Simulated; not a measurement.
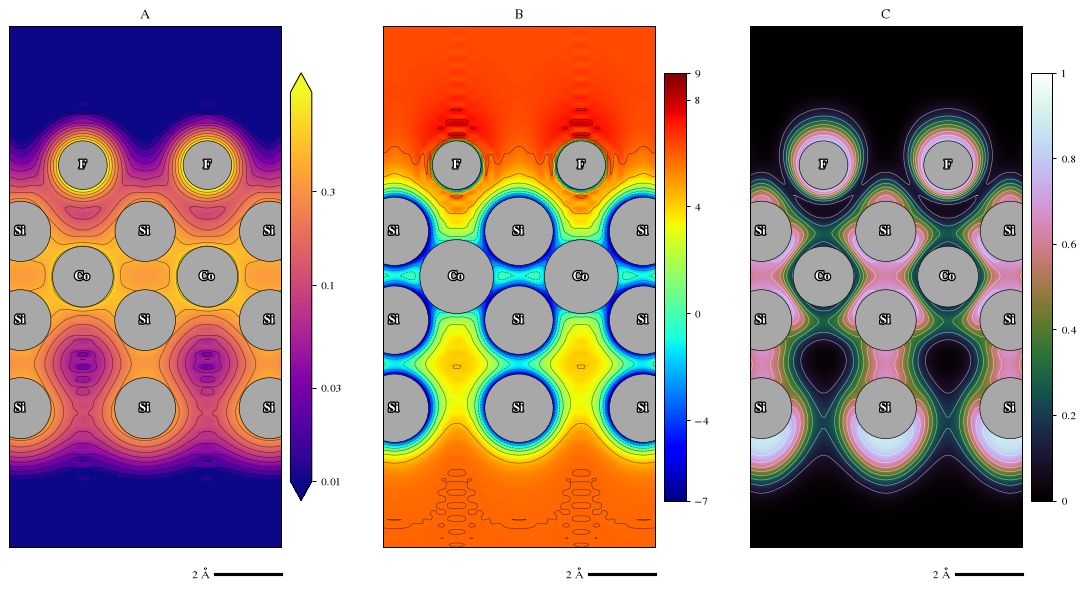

Co$_{3}$Si$_{6}$F (slab): 3 fields on the (010) plane of the calculation cell, a cut from vacuum to vacuum, with unlabelled colour scales. Grey discs cover the atomic cores.

Computed without spin polarisation.

Computed with DFT PBEsol, scalar-relativistic, plane waves, PAW.

Q: Match the panels to the quantities (electron localisation function, electrostatic potential energy of an electron and valence pseudo-density).

A: Panel A: valence pseudo-density. Panel B: electrostatic potential energy of an electron (low next to the atoms, rising into the space between them). Panel C: electron localisation function. From the grid: Co–Si (2.29 Å): ρ at the midpoint is about 0.52 e/Å³; the ELF peaks at about 0.75 in the valence shell of Si, 0.9 Å from its nucleus, and is about 0.50 at the midpoint. Si–F (2.74 Å): ρ at the midpoint is about 0.15 e/Å³; the ELF is about 0.10 at the midpoint (no localised pair shows between them).

Time and hardware: a run of the PBEsol relaxation behind this (10 atoms in its input) took 97 s of wall time on 2 threads of Intel Xeon 6975P-C (Granite Rapids), with a peak memory of 0.77 GiB. The host was shared, so the time is rough. The program was a development build.
